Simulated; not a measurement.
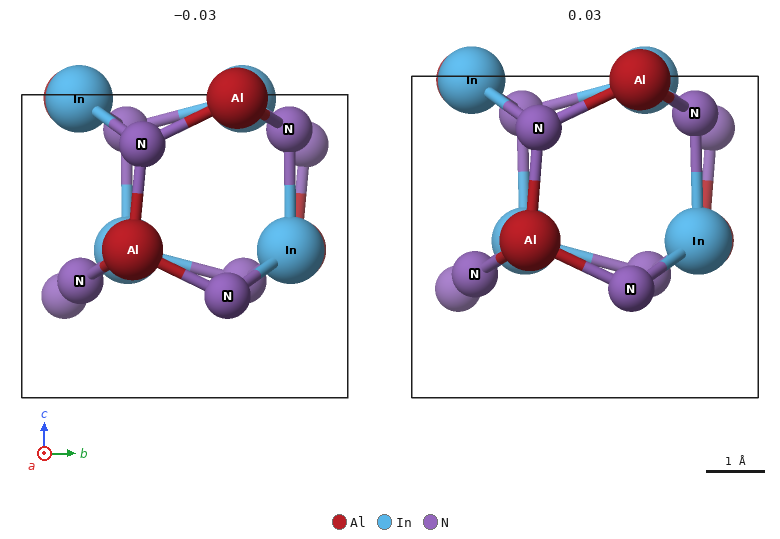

A crystal of AlIn2N3 (set up in Cmc2_1), under equal strain along all axes (cell held, atoms relaxed), with energies (extrapolated to zero smearing) counted from the relaxed crystal, which is the row at zero. The picture shows the first and the last member. The picture is a ball-and-stick view of the conventional cell (2 times the calculation's cell), seen along the a axis. Lengths and directions refer to the drawn axes.

Computed with an electronic-structure code: DFT PBEsol, scalar-relativistic, plane waves, PAW. Settings: plane-wave cutoff 420 eV; k-point mesh 6 × 6 × 6; occupations gaussian; smearing width 0.02 eV; no spin polarisation; atoms relaxed in a fixed cell; force threshold 0.008 eV/Å.

| strain | energy (meV/atom) | a (Å) | b (Å) | c (Å) | band gap (eV) |
| --- | --- | --- | --- | --- | --- |
| −0.03 | 59.27 | 9.881 | 5.687 | 5.282 | 1.32 |
| −0.015 | ? | ? | ? | ? | ? |
| 0.0 | 0.00 | 10.187 | 5.863 | 5.445 | 0.95 |
| 0.015 | 12.73 | 10.340 | 5.951 | 5.527 | 0.77 |
| 0.03 | 48.48 | 10.493 | 6.038 | 5.608 | 0.59 |

One row is withheld. What does the calculation give there?

Answer. A parabola through three neighbouring rows (−0.03, 0.0, 0.015) gives, with Lagrange weights, (0.3333)(59.27) + (1.0000)(0.00) + (−0.3333)(12.73) = 15.51 meV/atom. The calculation gives 14.07 meV/atom (a = 10.034 Å, b = 5.775 Å, c = 5.363 Å). The estimate is 1.44 meV/atom too high. For the gap a parabola through the rows −0.03, 0.0, 0.015 gives 1.13 eV, and the calculation 1.14 eV (semilocal gaps, lower than measured ones as a rule). From the first member to the last: In–N 2.095 → 2.227 Å, Al–N 1.845 → 1.970 Å, Al–N 1.836 → 1.950 Å.

The whole series:

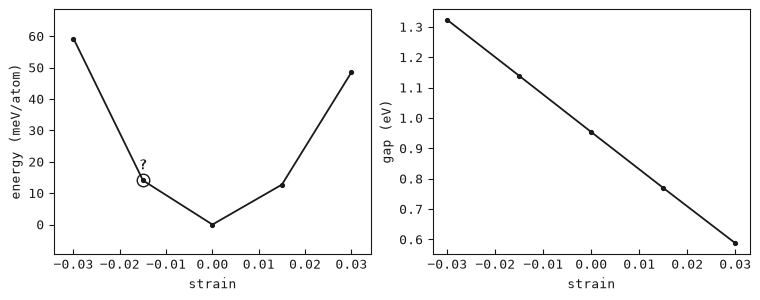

Whether another phase lies lower wasn't checked.

Wall-clock times with 12 atoms in the input, where recorded: PBEsol single point, 14 s; PBEsol relaxation (4 runs), 43 to 63 s each. They ran on 2 threads of Intel Xeon Platinum 8488C (Sapphire Rapids). Launch command: `dft run input.yaml --threads 2 --pin off --max-ram 5120MiB --backend cpu --events-out ev --progress --plain --runs-dir out`. Each time covers all that its run computed. The hosts were shared, and the program was a development build.
